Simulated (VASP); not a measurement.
**In2Bi: 7 runs along one coordinate**

System: In2Bi (6 atoms in the cell).
Method: Kohn-Sham DFT of a periodic cell, PBE, VASP PAW PBE potentials, recommended, no spin polarisation (VASP 6.6.1).

The 7 runs differ only in the geometry, by an even scaling of the cell at fixed fractional positions. The structure derives from an entry of the Crystallography Open Database.

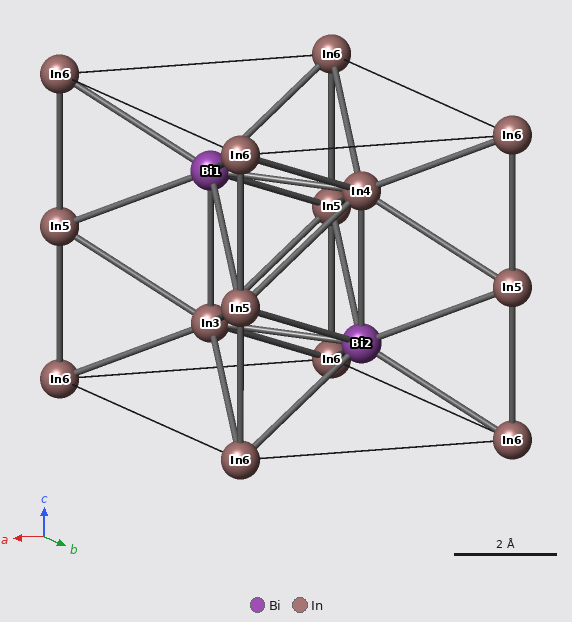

Figure 1. The structure of run 4 (ball-and-stick view of the cell of the calculation, seen at an oblique angle; atoms are numbered from 1 in the order of the input).

## INCAR of run 4
```
  ALGO = Normal
  EDIFF = 1E-7
  ENCUT = 520
  GGA = PE
  ISIF = 2
  ISMEAR = -1
  LASPH = T
  LCHARG = F
  LREAL = F
  LWAVE = F
  NBANDS = 50
  NELM = 100
  PREC = Accurate
  SIGMA = 0.05
```

## KPOINTS of run 4
```
k-points
0
Gamma
  6 6 4
```

## POSCAR of run 4
```
In2Bi
1.0
    5.4760000000      0.0000000000      0.0000000000
   -2.7380000000      4.7423551111      0.0000000000
    0.0000000000      0.0000000000      6.5400000000
Bi In
2 4
Direct
    0.6666666667      0.3333333333      0.7500000000
    0.3333333333      0.6666666667      0.2500000000
    0.6666666667      0.3333333333      0.2500000000
    0.3333333333      0.6666666667      0.7500000000
    0.0000000000      0.0000000000      0.5000000000
    0.0000000000      0.0000000000      0.0000000000
```

Command:
```bash
cat potpaw_PBE.64/Bi_d/POTCAR potpaw_PBE.64/In_d/POTCAR > POTCAR
mpirun -np 1 vasp_std > vasp.out
```

Run 6 has the same physical settings and fractional positions; its lattice vectors (Å) are:
```
   5.548061    0.000000    0.000000
  -2.774030    4.804762    0.000000
   0.000000    0.000000    6.626063
```

## Results, with one run withheld

| run | volume per atom (Å³) | free energy per atom, from the lowest run given (meV) | pressure (GPa) |
| --- | --- | --- | --- |
| 1 | 26.608 | 53.69 | 5.76 |
| 2 | 27.174 | 35.39 | 4.47 |
| 3 | 27.740 | 21.40 | 3.32 |
| 4 | 28.306 | 11.26 | 2.29 |
| 5 | 28.872 | 4.57 | 1.37 |
| 6 | 29.439 | ? | ? |
| 7 | 30.005 | 0.00 | −0.16 |

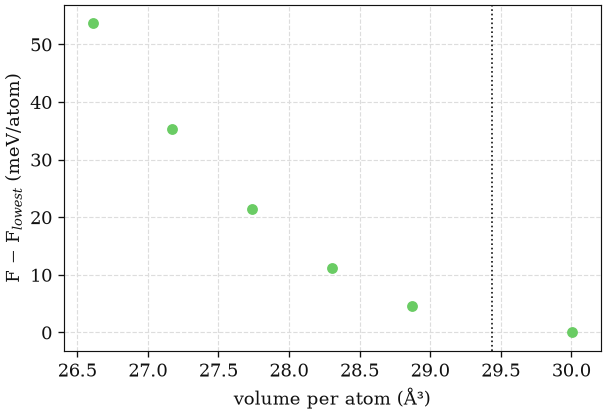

Figure 2. Free energy per atom of the runs given; the dotted line marks run 6.

What should run 6 give?

A cubic polynomial in V^(−2/3) (the Birch–Murnaghan form), fitted to the 6 runs given, misses them by at most 0.01 meV per atom. With x = V^(−2/3) − 0.10824 Å⁻², it reads F = 14.856 + 6699.7 x + 7.7043e+05 x² + 3.6494e+06 x³ (meV per atom). At run 6 it gives 0.91 meV per atom, and the run itself gives 0.94. The slope of the fit gives a pressure −dF/dV of 0.63 GPa there, and the run prints 0.56 GPa. The two needn't agree exactly: the fit is approximate, and the printed stress carries an error of its own. The fit has its minimum at 29.924 Å³ per atom, where V d²F/dV² gives 36.9 GPa. Cell shape and fractional positions are held, so this is the stiffness under even scaling; the relaxed bulk modulus wasn't computed.

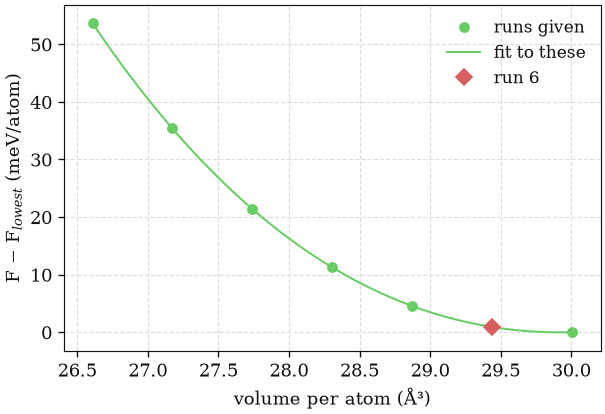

Figure 3. The fit and the withheld run.

## OSZICAR and lines of OUTCAR (run 6)
```
N       E                     dE             d eps       ncg     rms          rms(c)
DAV:   1     0.922348254543E+03    0.92235E+03   -0.39825E+04  2100   0.218E+03
DAV:   2     0.103097093386E+03   -0.81925E+03   -0.80604E+03  2100   0.567E+02
DAV:   3    -0.110620295335E+02   -0.11416E+03   -0.11181E+03  2302   0.229E+02
DAV:   4    -0.176644890057E+02   -0.66025E+01   -0.65081E+01  2410   0.571E+01
DAV:   5    -0.180109392983E+02   -0.34645E+00   -0.34592E+00  3400   0.115E+01    0.434E+00
DAV:   6    -0.179061018119E+02    0.10484E+00   -0.30658E-01  2740   0.485E+00    0.191E+00
DAV:   7    -0.178917302124E+02    0.14372E-01   -0.79842E-02  2728   0.214E+00    0.540E-01
DAV:   8    -0.178908066694E+02    0.92354E-03   -0.81876E-03  2866   0.808E-01    0.125E-01
DAV:   9    -0.178908552890E+02   -0.48620E-04   -0.78080E-04  2724   0.274E-01    0.558E-02
DAV:  10    -0.178908830231E+02   -0.27734E-04   -0.20845E-04  2962   0.124E-01    0.304E-02
DAV:  11    -0.178908828287E+02    0.19438E-06   -0.16448E-05  2918   0.422E-02    0.214E-02
DAV:  12    -0.178908815966E+02    0.12321E-05   -0.10462E-05  2724   0.291E-02    0.420E-03
DAV:  13    -0.178908813846E+02    0.21202E-06   -0.13662E-06  2312   0.128E-02    0.239E-03
DAV:  14    -0.178908813748E+02    0.97953E-08   -0.13232E-07  1370   0.361E-03
   1 F= -.17890881E+02 E0= -.17873066E+02  d E =-.356312E-01
[... from OUTCAR:]
  free energy    TOTEN  =       -17.89088137 eV
  energy without entropy =      -17.85525014  energy(sigma->0) =      -17.87306576
 E-fermi :   6.8774     XC(G=0):  -9.9764     alpha+bet :-12.0780
  free  energy   TOTEN  =       -17.8908813748 eV
  energy  without entropy=      -17.8552501384  energy(sigma->0) =      -17.87306576
```

Notes: Spin–orbit coupling is left out, which matters for Bi.

Wall times with 6 atoms in the input: PBE single point, 3.6 min; PBE equation of state (6 runs), 3 to 4.4 min each. They ran on one MPI rank of AMD EPYC 7R43 (Zen 3). Each time covers all that its run computed. The hosts were shared with other jobs.
